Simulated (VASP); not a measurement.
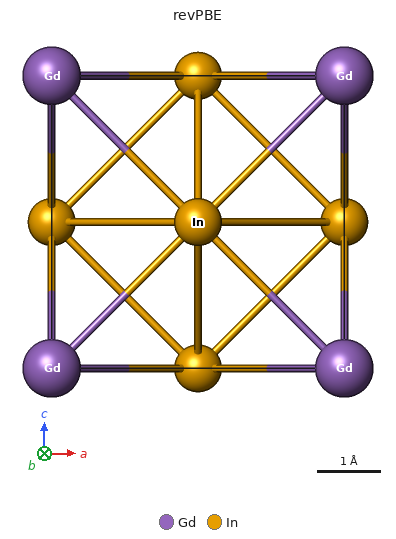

A crystal of GdIn3 (set up in Pm-3m), relaxed (cell and atoms) with several functionals. The picture shows the result with revPBE. Style: ball-and-stick. Shown: the cell of the calculation, along the b axis.

Computed with VASP 6.6.1: VASP PAW PBE potentials, recommended. Settings: plane-wave cutoff 600 eV; k-point mesh 5 × 5 × 5; occupations fermi-dirac; smearing width 0.05 eV; collinear spin.

| functional | volume (Å³/atom) | a (Å) |
| --- | --- | --- |
| PBE | ? | ? |
| revPBE | 26.235 | 4.717 |
| LDA | 23.154 | 4.524 |
| PBEsol | 23.963 | 4.577 |
| RPBE | 26.546 | 4.735 |

Estimate the missing row from the others, and compare with the calculation.

With PBE the volume falls between PBEsol (23.963) and revPBE (26.235). The calculation gives 25.618 Å³/atom (a = 4.680 Å). In order of volume: LDA < PBEsol < PBE < revPBE < RPBE; the spread is 14.6 %.

Run times: 5 timed runs behind this (inputs of 4 atoms) took 7.9 to 17 min of wall time each (median 15 min), on one MPI rank of Intel Xeon 6975P-C (Granite Rapids). The hosts were shared, so the times are rough.
